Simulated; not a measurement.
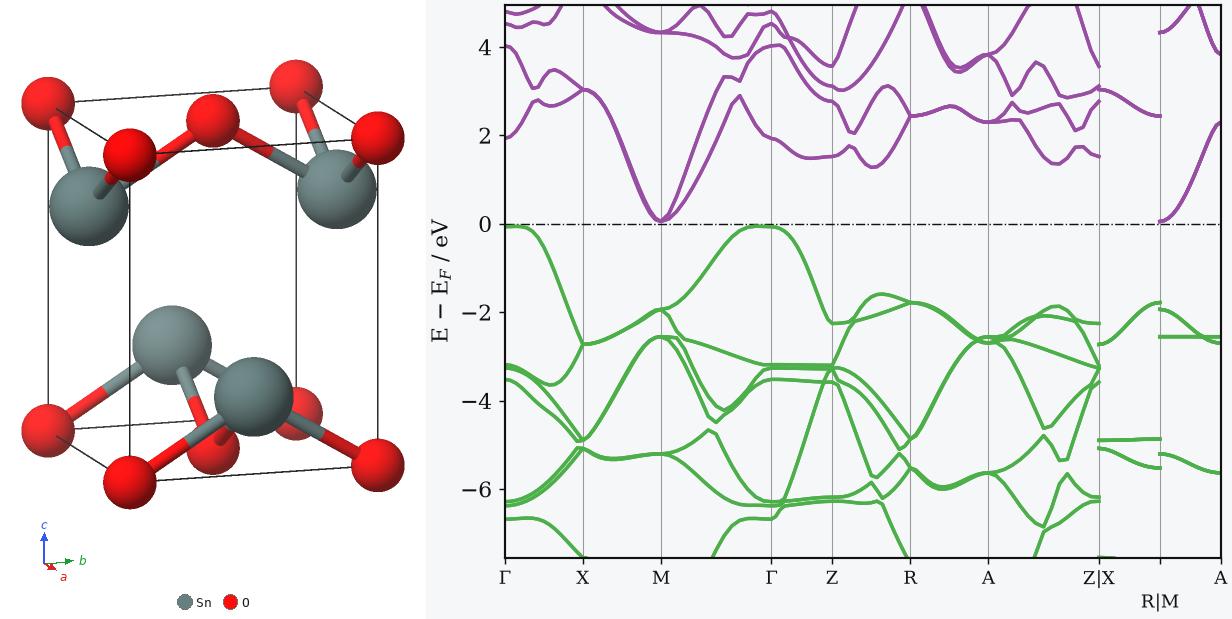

Band structure, beside the structure. Energies are counted from the Fermi level, put mid-gap where there is a gap.

The material is SnO, space group P4/nmm (No. 129), 4 atoms in the cell; a = 3.814 Å, c = 4.887 Å (tetragonal axes).

Level of theory: PBEsol, built-in PAW, spin-orbit coupling, no magnetisation, 7×7×6 k mesh, 420 eV cutoff.

What does the band structure say about the gap?

Answer. The bands leave a gap. The gap along this path is 0.11 eV and indirect, from the valence-band top between M and Γ to the conduction-band bottom at M; the smallest direct gap is 1.94 eV, between Γ and Z. It is not wide against the smearing used. At Γ the top valence band lies only 0.01 eV lower.

How much do the top valence band and the lowest conduction band disperse along the path?

Answer. The top valence band spans 2.7 eV and the lowest conduction band 3.0 eV.

What are the direct gaps at Z, A and X?

Answer. The direct gaps are 3.78 eV at Z, 4.85 eV at A and 5.77 eV at X.

The PAW data sets were made with another functional. LDA, GGA and most meta-GGA functionals understate gaps. The usual form of SnO is litharge (tetragonal).

The PBEsol band structure with spin-orbit coupling behind this (4 atoms in its input) took 93 s on 2 threads of Arm Neoverse V1, with a peak memory of 0.69 GiB. Launch command: `dft run input.yaml --threads 2 --pin off --max-ram 5632MiB --backend cpu --events-out ev --progress --plain --runs-dir out`. The host was shared, and the program was a development build.
